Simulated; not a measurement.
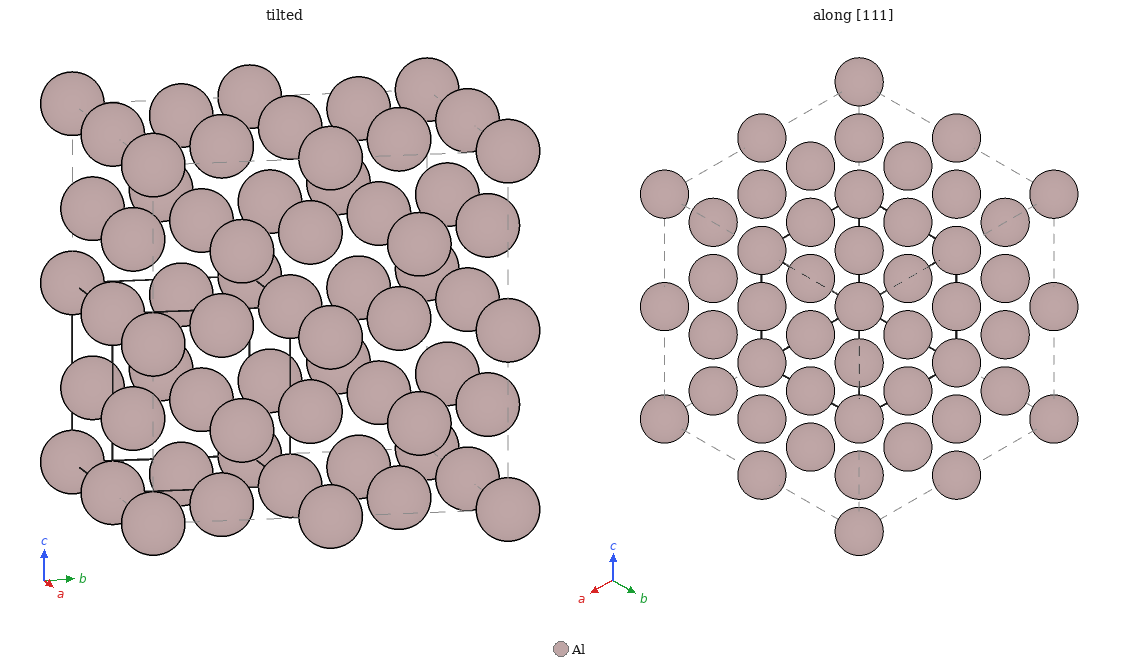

An orthographic spheres-only view of the structure, slightly off an axis and along [111]. The solid frame is a single conventional unit cell within a 2×2×2 block. Cell: a = 3.993 Å, b = 3.993 Å, c = 3.993 Å, α = 90.00°, β = 90.00°, γ = 90.00°.

Notes on the structure:

- The element is aluminium.
- Space group Fm-3m (No. 225), lattice face-centred cubic.
- The structure is of the kind named face-centred cubic (Cu type).
- The cell holds four atoms.
- Al is linked to twelve Al in a cuboctahedral arrangement at about 2.8 Å.

The structure comes from a structure as deposited in the Crystallography Open Database. The cell was then strained or its atoms displaced on purpose. An electronic-structure calculation with the program was run on it.

Run time: the PBEsol single point behind this took 4.3 s of wall time on one thread (processor not recorded). The program was a development build.
